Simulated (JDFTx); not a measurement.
Geometry relaxation of I (part 2 of 2)

The same run, continued: I (Fmmm, 1 atom in the cell); Kohn-Sham DFT of a periodic cell, PBEsol, PseudoDojo-SR-PBEsol-0.4.1-standard, no spin polarisation (JDFTx 1.7.0 (patched build)); cutoff 952.4 eV, 9×9×9 k-mesh, fermi-dirac of 0.05 eV. The structure derives from a Materials Project entry.

Geometry of the input (Å; fractional positions):
```
0.0000  2.3656  3.9098
2.1922  0.0000  3.9098
2.1922  2.3656  0.0000
I  0.0000  0.0000  0.0000
```

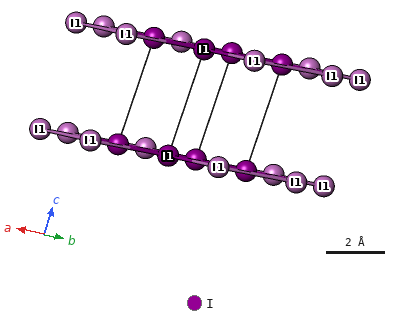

Fig. 1: The geometry at step 4 of the log (ball-and-stick view of the reduced cell, seen at an oblique angle; neighbours outside the cell are drawn fainter; atoms are numbered from 1 in the order of the input).

### Log, continued
```
-------- Electronic minimization -----------
Will mix electronic density at each iteration.
	FillingsUpdate:  mu: +0.157702589  nElectrons: 7.000000
	FillingsUpdate:  mu: +0.159307454  nElectrons: 7.000000
SCF: Cycle:  0   F: -11.651332221413298   dF: -2.399e-06   |Residual|: 1.609e-04   |deigs|: 6.180e-06
	FillingsUpdate:  mu: +0.159276500  nElectrons: 7.000000
SCF: Cycle:  1   F: -11.651332292543396   dF: -7.113e-08   |Residual|: 9.206e-05   |deigs|: 2.097e-05
	FillingsUpdate:  mu: +0.159237550  nElectrons: 7.000000
SCF: Cycle:  2   F: -11.651332306643722   dF: -1.410e-08   |Residual|: 2.455e-05   |deigs|: 2.659e-05
	FillingsUpdate:  mu: +0.159231577  nElectrons: 7.000000
SCF: Cycle:  3   F: -11.651332307798048   dF: -1.154e-09   |Residual|: 1.492e-05   |deigs|: 5.557e-06
	FillingsUpdate:  mu: +0.159228655  nElectrons: 7.000000
SCF: Cycle:  4   F: -11.651332308079672   dF: -2.816e-10   |Residual|: 1.718e-06   |deigs|: 5.178e-06
	FillingsUpdate:  mu: +0.159228321  nElectrons: 7.000000
SCF: Cycle:  5   F: -11.651332308115279   dF: -3.561e-11   |Residual|: 9.767e-07   |deigs|: 2.295e-06
SCF: Converged (|Delta E|<1.000000e-09 for 2 iters).

Setting wave functions to eigenvectors of Hamiltonian
LatticeMinimize: 	Wolfe criterion not satisfied: alpha: 1  (E-E0)/|gdotd0|: -0.958919  gdotd/gdotd0: 0.913544 (taking cubic step)

-------- Electronic minimization -----------
Will mix electronic density at each iteration.
	FillingsUpdate:  mu: +0.159228321  nElectrons: 7.000000
	FillingsUpdate:  mu: +0.162468772  nElectrons: 7.000000
SCF: Cycle:  0   F: -11.651353687875185   dF: -1.003e-05   |Residual|: 3.192e-04   |deigs|: 3.105e-05
	FillingsUpdate:  mu: +0.162408420  nElectrons: 7.000000
SCF: Cycle:  1   F: -11.651353792744059   dF: -1.049e-07   |Residual|: 1.946e-04   |deigs|: 4.073e-05
	FillingsUpdate:  mu: +0.162314476  nElectrons: 7.000000
SCF: Cycle:  2   F: -11.651353851544663   dF: -5.880e-08   |Residual|: 4.927e-05   |deigs|: 6.322e-05
	FillingsUpdate:  mu: +0.162316514  nElectrons: 7.000000
SCF: Cycle:  3   F: -11.651353854400645   dF: -2.856e-09   |Residual|: 2.757e-05   |deigs|: 4.668e-06
	FillingsUpdate:  mu: +0.162309389  nElectrons: 7.000000
SCF: Cycle:  4   F: -11.651353855202954   dF: -8.023e-10   |Residual|: 4.521e-06   |deigs|: 8.676e-06
	FillingsUpdate:  mu: +0.162310312  nElectrons: 7.000000
SCF: Cycle:  5   F: -11.651353855284885   dF: -8.193e-11   |Residual|: 1.760e-06   |deigs|: 1.818e-06
SCF: Converged (|Delta E|<1.000000e-09 for 2 iters).

Setting wave functions to eigenvectors of Hamiltonian
# Lattice vectors:
R =
[            0       4.0807       4.0807  ]
[      4.39662            0      4.39662  ]
[      7.24814      7.24814            0  ]
unit cell volume = 260.082

# Strain tensor in Cartesian coordinates:
[   -0.0149761            0            0  ]
[            0   -0.0164907            0  ]
[            0            0   -0.0190006  ]

# Stress tensor in Cartesian coordinates [Eh/a0^3]:
[ -6.82376e-07            0            0  ]
[            0 -1.86555e-07            0  ]
[            0            0  9.17864e-06  ]

# Ionic positions in lattice coordinates:
ion I   0.000000000000000   0.000000000000000   0.000000000000000 1

# Forces in Cartesian coordinates:
force I  -0.000000000000000   0.000000000000000   0.000000000000000 1

# Energy components:
   Eewald =      -10.7885165111655787
       EH =        1.1055008028743598
     Eloc =       -4.4296281911931112
      Enl =        1.9604573212558793
      Exc =       -3.9335072851924542
 Exc_core =        1.2964305418087660
       KE =        3.1380755238964837
-------------------------------------
     Etot =      -11.6511877977156537
       TS =        0.0001660575692312
-------------------------------------
        F =      -11.6513538552848850

LatticeMinimize: Iter:   4  F: -11.651353855284885  |grad|_K:  3.688e-04  alpha:  3.000e+00  linmin: -9.913e-01

#--- Lowdin population analysis ---
# oxidation-state I +0.038

-------- Electronic minimization -----------
Will mix electronic density at each iteration.
	FillingsUpdate:  mu: +0.162310312  nElectrons: 7.000000
	FillingsUpdate:  mu: +0.172758242  nElectrons: 7.000000
SCF: Cycle:  0   F: -11.651384907502443   dF: -1.280e-04   |Residual|: 1.226e-03   |deigs|: 3.831e-04
	FillingsUpdate:  mu: +0.172552208  nElectrons: 7.000000
SCF: Cycle:  1   F: -11.651385889293898   dF: -9.818e-07   |Residual|: 7.480e-04   |deigs|: 1.555e-04
	FillingsUpdate:  mu: +0.172234162  nElectrons: 7.000000
SCF: Cycle:  2   F: -11.651386407666045   dF: -5.184e-07   |Residual|: 1.695e-04   |deigs|: 2.202e-04
	FillingsUpdate:  mu: +0.172238569  nElectrons: 7.000000
SCF: Cycle:  3   F: -11.651386428349845   dF: -2.068e-08   |Residual|: 6.288e-05   |deigs|: 2.726e-05
	FillingsUpdate:  mu: +0.172201297  nElectrons: 7.000000
SCF: Cycle:  4   F: -11.651386437315042   dF: -8.965e-09   |Residual|: 2.238e-05   |deigs|: 3.319e-05
	FillingsUpdate:  mu: +0.172208820  nElectrons: 7.000000
SCF: Cycle:  5   F: -11.651386438186401   dF: -8.714e-10   |Residual|: 3.773e-06   |deigs|: 1.240e-05
	FillingsUpdate:  mu: +0.172209082  nElectrons: 7.000000
SCF: Cycle:  6   F: -11.651386438320021   dF: -1.336e-10   |Residual|: 1.128e-06   |deigs|: 6.650e-06
SCF: Converged (|Delta E|<1.000000e-09 for 2 iters).

Setting wave functions to eigenvectors of Hamiltonian
# Lattice vectors:
R =
[            0      4.08773      4.08773  ]
[      4.39503            0      4.39503  ]
[      7.04566      7.04566            0  ]
unit cell volume = 253.16

# Strain tensor in Cartesian coordinates:
[   -0.0132789            0            0  ]
[            0   -0.0168465            0  ]
[            0            0   -0.0464057  ]

# Stress tensor in Cartesian coordinates [Eh/a0^3]:
[  2.72574e-07            0            0  ]
[            0  4.86493e-06            0  ]
[            0            0 -1.04175e-06  ]

# Ionic positions in lattice coordinates:
ion I   0.000000000000000   0.000000000000000   0.000000000000000 1

# Forces in Cartesian coordinates:
force I   0.000000000000000  -0.000000000000000  -0.000000000000000 1

# Energy components:
   Eewald =      -10.9328474949543324
       EH =        1.0295850612552861
     Eloc =       -4.2092868485158883
      Enl =        1.9603364237388681
      Exc =       -3.9347734607130325
 Exc_core =        1.2964305295844392
       KE =        3.1393352029076893
-------------------------------------
     Etot =      -11.6512205866969722
       TS =        0.0001658516230490
-------------------------------------
        F =      -11.6513864383200207

LatticeMinimize: Iter:   5  F: -11.651386438320021  |grad|_K:  1.943e-04  alpha:  1.000e+00  linmin:  1.994e-01

#--- Lowdin population analysis ---
# oxidation-state I +0.039

-------- Electronic minimization -----------
Will mix electronic density at each iteration.
	FillingsUpdate:  mu: +0.172209082  nElectrons: 7.000000
	FillingsUpdate:  mu: +0.176733591  nElectrons: 7.000000
SCF: Cycle:  0   F: -11.651364356231182   dF: -2.209e-05   |Residual|: 6.466e-04   |deigs|: 4.892e-05
	FillingsUpdate:  mu: +0.176746635  nElectrons: 7.000000
SCF: Cycle:  1   F: -11.651364614933783   dF: -2.587e-07   |Residual|: 3.034e-04   |deigs|: 2.245e-05
	FillingsUpdate:  mu: +0.176764007  nElectrons: 7.000000
[... 3 further cycles ...]
SCF: Cycle:  5   F: -11.651364708683706   dF: -3.869e-10   |Residual|: 2.005e-06   |deigs|: 2.008e-06
	FillingsUpdate:  mu: +0.176779292  nElectrons: 7.000000
SCF: Cycle:  6   F: -11.651364708772380   dF: -8.867e-11   |Residual|: 7.728e-07   |deigs|: 1.036e-06
SCF: Converged (|Delta E|<1.000000e-09 for 2 iters).

Setting wave functions to eigenvectors of Hamiltonian
LatticeMinimize: 	Wolfe criterion not satisfied: alpha: 1  (E-E0)/|gdotd0|: 1.77173  gdotd/gdotd0: -4.54347 (taking cubic step)

-------- Electronic minimization -----------
Will mix electronic density at each iteration.
	FillingsUpdate:  mu: +0.176779292  nElectrons: 7.000000
	FillingsUpdate:  mu: +0.173107241  nElectrons: 7.000000
SCF: Cycle:  0   F: -11.651387271050311   dF: -1.441e-05   |Residual|: 5.258e-04   |deigs|: 3.003e-05
	FillingsUpdate:  mu: +0.173095009  nElectrons: 7.000000
SCF: Cycle:  1   F: -11.651387471779998   dF: -2.007e-07   |Residual|: 2.477e-04   |deigs|: 1.773e-05
	FillingsUpdate:  mu: +0.173079787  nElectrons: 7.000000
[... 3 further cycles ...]
SCF: Cycle:  5   F: -11.651387553284849   dF: -2.996e-10   |Residual|: 3.204e-06   |deigs|: 1.500e-06
	FillingsUpdate:  mu: +0.173068095  nElectrons: 7.000000
SCF: Cycle:  6   F: -11.651387553362865   dF: -7.802e-11   |Residual|: 7.056e-07   |deigs|: 8.202e-07
SCF: Converged (|Delta E|<1.000000e-09 for 2 iters).

Setting wave functions to eigenvectors of Hamiltonian
# Lattice vectors:
R =
[            0      4.08777      4.08777  ]
[       4.3871            0       4.3871  ]
[      7.04792      7.04792            0  ]
unit cell volume = 252.787

# Strain tensor in Cartesian coordinates:
[   -0.0132699            0            0  ]
[            0   -0.0186188            0  ]
[            0            0   -0.0460993  ]

# Stress tensor in Cartesian coordinates [Eh/a0^3]:
[ -3.54642e-06            0            0  ]
[            0 -3.13087e-07            0  ]
[            0            0 -7.40698e-07  ]

# Ionic positions in lattice coordinates:
ion I   0.000000000000000   0.000000000000000   0.000000000000000 1

# Forces in Cartesian coordinates:
force I   0.000000000000000  -0.000000000000000  -0.000000000000000 1

# Energy components:
   Eewald =      -10.9362144253980329
       EH =        1.0295943575787199
     Eloc =       -4.2066020885257265
      Enl =        1.9605990580396067
      Exc =       -3.9353117525402110
 Exc_core =        1.2964306498991729
       KE =        3.1402814781311781
-------------------------------------
     Etot =      -11.6512227228152909
       TS =        0.0001648305475737
-------------------------------------
        F =      -11.6513875533628646

LatticeMinimize: Iter:   6  F: -11.651387553362865  |grad|_K:  1.416e-04  alpha:  1.804e-01  linmin:  4.201e-02

#--- Lowdin population analysis ---
# oxidation-state I +0.039

-------- Electronic minimization -----------
Will mix electronic density at each iteration.
	FillingsUpdate:  mu: +0.173068095  nElectrons: 7.000000
	FillingsUpdate:  mu: +0.172546158  nElectrons: 7.000000
SCF: Cycle:  0   F: -11.651388081326743   dF: -1.129e-07   |Residual|: 5.506e-05   |deigs|: 6.561e-07
	FillingsUpdate:  mu: +0.172549360  nElectrons: 7.000000
SCF: Cycle:  1   F: -11.651388113868370   dF: -3.254e-08   |Residual|: 2.243e-05   |deigs|: 2.301e-06
	FillingsUpdate:  mu: +0.172552545  nElectrons: 7.000000
SCF: Cycle:  2   F: -11.651388114875903   dF: -1.008e-09   |Residual|: 5.420e-06   |deigs|: 2.365e-06
	FillingsUpdate:  mu: +0.172553502  nElectrons: 7.000000
SCF: Cycle:  3   F: -11.651388115003465   dF: -1.276e-10   |Residual|: 2.335e-06   |deigs|: 8.275e-07
	FillingsUpdate:  mu: +0.172553808  nElectrons: 7.000000
SCF: Cycle:  4   F: -11.651388115024890   dF: -2.142e-11   |Residual|: 3.552e-07   |deigs|: 5.039e-07
SCF: Converged (|Delta E|<1.000000e-09 for 2 iters).

Setting wave functions to eigenvectors of Hamiltonian
# Lattice vectors:
R =
[            0      4.09084      4.09084  ]
[      4.38724            0      4.38724  ]
[      7.04982      7.04982            0  ]
unit cell volume = 253.053

# Strain tensor in Cartesian coordinates:
[   -0.0125281            0            0  ]
[            0   -0.0185881            0  ]
[            0            0   -0.0458428  ]

# Stress tensor in Cartesian coordinates [Eh/a0^3]:
[ -1.93788e-06            0            0  ]
[            0  1.36811e-06            0  ]
[            0            0 -5.75234e-07  ]

# Ionic positions in lattice coordinates:
ion I   0.000000000000000   0.000000000000000   0.000000000000000 1

# Forces in Cartesian coordinates:
force I  -0.000000000000000   0.000000000000000  -0.000000000000000 1

# Energy components:
   Eewald =      -10.9325148457026433
       EH =        1.0307639085691529
     Eloc =       -4.2112114200373991
      Enl =        1.9605019924162743
      Exc =       -3.9350701199374503
 Exc_core =        1.2964306024235517
       KE =        3.1398773670068940
-------------------------------------
     Etot =      -11.6512225152616207
       TS =        0.0001655997632690
-------------------------------------
        F =      -11.6513881150248899

LatticeMinimize: Iter:   7  F: -11.651388115024890  |grad|_K:  9.514e-05  alpha:  1.000e+00  linmin: -8.043e-01

#--- Lowdin population analysis ---
# oxidation-state I +0.039

-------- Electronic minimization -----------
Will mix electronic density at each iteration.
	FillingsUpdate:  mu: +0.172553808  nElectrons: 7.000000
	FillingsUpdate:  mu: +0.172398199  nElectrons: 7.000000
SCF: Cycle:  0   F: -11.651388463814786   dF: -8.793e-08   |Residual|: 5.329e-05   |deigs|: 4.544e-07
	FillingsUpdate:  mu: +0.172400513  nElectrons: 7.000000
SCF: Cycle:  1   F: -11.651388481901064   dF: -1.809e-08   |Residual|: 1.695e-05   |deigs|: 1.316e-06
	FillingsUpdate:  mu: +0.172403075  nElectrons: 7.000000
SCF: Cycle:  2   F: -11.651388482588388   dF: -6.873e-10   |Residual|: 3.093e-06   |deigs|: 1.508e-06
	FillingsUpdate:  mu: +0.172403847  nElectrons: 7.000000
SCF: Cycle:  3   F: -11.651388482674319   dF: -8.593e-11   |Residual|: 1.745e-06   |deigs|: 5.891e-07
SCF: Converged (|Delta E|<1.000000e-09 for 2 iters).

Setting wave functions to eigenvectors of Hamiltonian
LatticeMinimize: 	Wolfe criterion not satisfied: alpha: 1  (E-E0)/|gdotd0|: -0.951493  gdotd/gdotd0: 0.903391 (taking cubic step)

-------- Electronic minimization -----------
Will mix electronic density at each iteration.
	FillingsUpdate:  mu: +0.172403847  nElectrons: 7.000000
	FillingsUpdate:  mu: +0.172092906  nElectrons: 7.000000
SCF: Cycle:  0   F: -11.651389085743403   dF: -4.036e-07   |Residual|: 1.028e-04   |deigs|: 8.691e-07
	FillingsUpdate:  mu: +0.172098417  nElectrons: 7.000000
SCF: Cycle:  1   F: -11.651389107551406   dF: -2.181e-08   |Residual|: 3.474e-05   |deigs|: 2.958e-06
	FillingsUpdate:  mu: +0.172102934  nElectrons: 7.000000
SCF: Cycle:  2   F: -11.651389109481936   dF: -1.931e-09   |Residual|: 4.864e-06   |deigs|: 2.524e-06
	FillingsUpdate:  mu: +0.172104201  nElectrons: 7.000000
SCF: Cycle:  3   F: -11.651389109706439   dF: -2.245e-10   |Residual|: 2.840e-06   |deigs|: 9.045e-07
	FillingsUpdate:  mu: +0.172104996  nElectrons: 7.000000
SCF: Cycle:  4   F: -11.651389109753094   dF: -4.665e-11   |Residual|: 6.304e-07   |deigs|: 7.026e-07
SCF: Converged (|Delta E|<1.000000e-09 for 2 iters).

Setting wave functions to eigenvectors of Hamiltonian
# Lattice vectors:
R =
[            0      4.09674      4.09674  ]
[      4.38273            0      4.38273  ]
[      7.05451      7.05451            0  ]
unit cell volume = 253.326

# Strain tensor in Cartesian coordinates:
[   -0.0111057            0            0  ]
[            0   -0.0195977            0  ]
[            0            0   -0.0452079  ]

# Stress tensor in Cartesian coordinates [Eh/a0^3]:
[ -1.18342e-06            0            0  ]
[            0   1.4703e-06            0  ]
[            0            0 -1.10585e-07  ]

# Ionic positions in lattice coordinates:
ion I   0.000000000000000   0.000000000000000   0.000000000000000 1

# Forces in Cartesian coordinates:
force I   0.000000000000000   0.000000000000000  -0.000000000000000 1

# Energy components:
   Eewald =      -10.9277094457687021
       EH =        1.0328918048598335
     Eloc =       -4.2180577508175281
      Enl =        1.9604767505622265
      Exc =       -3.9349371657156045
 Exc_core =        1.2964305842285242
       KE =        3.1396827276398769
-------------------------------------
     Etot =      -11.6512224950113783
       TS =        0.0001666147417153
-------------------------------------
        F =      -11.6513891097530937

LatticeMinimize: Iter:   8  F: -11.651389109753094  |grad|_K:  7.377e-05  alpha:  3.000e+00  linmin: -9.205e-01
LatticeMinimize: Converged (|Delta F|<1.000000e-06 for 2 iters).

#--- Lowdin population analysis ---
# oxidation-state I +0.039

Dumping 'run.eigStats' ...
	eMin: -0.352124 at state 0 ( [ +0.000000 +0.000000 +0.000000 ] spin 0 )
	HOMO: +0.169869 at state 5 ( [ +0.000000 +0.111111 +0.111111 ] spin 0 )
	mu  : +0.172105
	LUMO: +0.172820 at state 31 ( [ +0.111111 +0.000000 -0.222222 ] spin 0 )
	eMax: +0.769207 at state 123 ( [ +0.444444 +0.444444 +0.000000 ] spin 0 )
	HOMO-LUMO gap: +0.002952
	Optical gap  : +0.006318 at state 25 ( [ +0.111111 +0.000000 +0.111111 ] spin 0 )
Done!
```

### Trajectory as extended XYZ (Å, eV, eV/Å), 9 frames, from step=0 to step=8
```
1
Lattice="0.0000 2.3656 3.9098 2.1922 0.0000 3.9098 2.1922 2.3656 0.0000" Properties=species:S:1:pos:R:3:forces:R:3 step=0 energy=-317.04040
I     0.0000    0.0000    0.0000    0.0000   0.0000   0.0000
1
Lattice="0.0000 2.3583 3.9075 2.1866 0.0000 3.9075 2.1866 2.3583 0.0000" Properties=species:S:1:pos:R:3:forces:R:3 step=1 energy=-317.04288
I     0.0000    0.0000    0.0000    0.0000   0.0000   0.0000
1
Lattice="0.0000 2.3236 3.8940 2.1597 0.0000 3.8940 2.1597 2.3236 0.0000" Properties=species:S:1:pos:R:3:forces:R:3 step=2 energy=-317.04825
I     0.0000    0.0000    0.0000    0.0000   0.0000   0.0000
1
Lattice="0.0000 2.3261 3.8819 2.1609 0.0000 3.8819 2.1609 2.3261 0.0000" Properties=species:S:1:pos:R:3:forces:R:3 step=3 energy=-317.04856
I     0.0000    0.0000    0.0000    0.0000   0.0000   0.0000
1
Lattice="0.0000 2.3266 3.8356 2.1594 0.0000 3.8356 2.1594 2.3266 0.0000" Properties=species:S:1:pos:R:3:forces:R:3 step=4 energy=-317.04949
I     0.0000    0.0000    0.0000    0.0000   0.0000   0.0000
1
Lattice="0.0000 2.3257 3.7284 2.1631 0.0000 3.7284 2.1631 2.3257 0.0000" Properties=species:S:1:pos:R:3:forces:R:3 step=5 energy=-317.05038
I     0.0000    0.0000    0.0000    0.0000   0.0000   0.0000
1
Lattice="0.0000 2.3216 3.7296 2.1632 0.0000 3.7296 2.1632 2.3216 0.0000" Properties=species:S:1:pos:R:3:forces:R:3 step=6 energy=-317.05041
I     0.0000    0.0000    0.0000    0.0000   0.0000   0.0000
1
Lattice="0.0000 2.3216 3.7306 2.1648 0.0000 3.7306 2.1648 2.3216 0.0000" Properties=species:S:1:pos:R:3:forces:R:3 step=7 energy=-317.05042
I     0.0000    0.0000    0.0000    0.0000   0.0000   0.0000
1
Lattice="0.0000 2.3192 3.7331 2.1679 0.0000 3.7331 2.1679 2.3192 0.0000" Properties=species:S:1:pos:R:3:forces:R:3 step=8 energy=-317.05045
I     0.0000    0.0000    0.0000    0.0000   0.0000   0.0000
```

### Key numbers

```json
{"quantity": "outcome", "value": "converged"}
{"quantity": "space group (tolerance 0.01 Å)", "value": "Fmmm (69)"}
{"quantity": "electrons treated", "value": "7"}
{"quantity": "free energy", "value": "−317.0504 eV"}
{"quantity": "Fermi energy", "value": "4.683 eV"}
{"quantity": "gap on the k-point mesh", "value": "none (metallic)"}
{"quantity": "pressure", "value": "0.00 GPa"}
{"quantity": "final volume", "value": "37.54 Å³"}
{"quantity": "largest force (length of the vector) at the end", "value": "under 0.001 eV/Å"}
{"quantity": "final cell", "value": "a = 4.395 Å, b = 4.317 Å, c = 3.175 Å, α = 69.94°, β = 67.32°, γ = 42.73°"}
```

The cell holds an odd number of electrons but the run has no spin polarisation.

Hardware: one thread of Arm Neoverse V2. The host was shared with other jobs.
